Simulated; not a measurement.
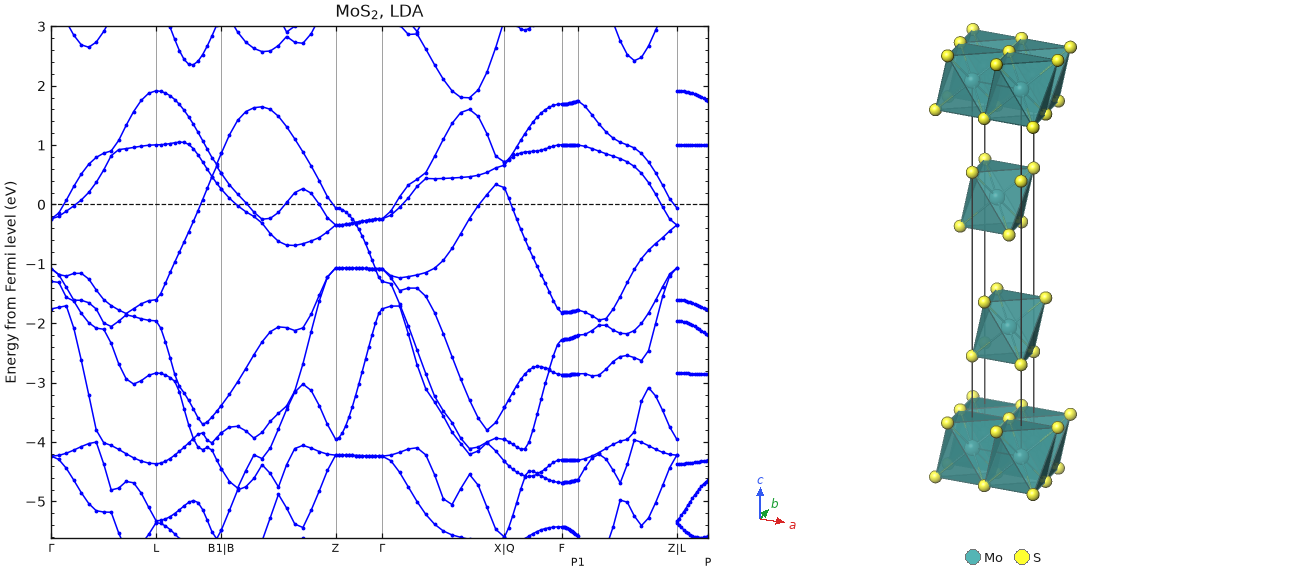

Band structure, beside the structure. Energies are counted from the Fermi level.

System: MoS₂, space group R-3m, 3 atoms in the primitive cell; a = 3.171 Å, c = 18.345 Å (hexagonal axes).

Computed with an electronic-structure code: LDA, built-in PAW, no spin polarisation, no spin-orbit coupling, 10×10×10 k mesh, 420 eV cutoff, Fermi-Dirac smearing of 0.05 eV.

**Does this material conduct, going by its bands?**

A metal: 3 bands cross the Fermi level along this path.

The cell's inner coordinates are idealised or old. Spin-orbit coupling is left out, which matters for Mo. The PAW data sets were made with another functional. The usual form of MoS2 is the layered 2H or 3R polytype. In reduced coordinates of the cell that was run, L is (0.5, 0, 0), B1 is (0.5, 0.182, −0.182), B is (0.818, 0.5, 0.182), Z is (0.5, 0.5, 0.5), X is (0.341, 0, −0.341), Q is (0.659, 0.341, 0), F is (0.5, 0.5, 0), P1 is (0.659, 0.659, 0.182) and P is (0.818, 0.341, 0.341).

Cost: the LDA band structure behind this (3 atoms in its input) needed 9.7 s of wall time on 2 threads of Arm Neoverse N1, with a peak memory of 0.38 GiB. The host was shared, so the time is rough. The program was a development build.
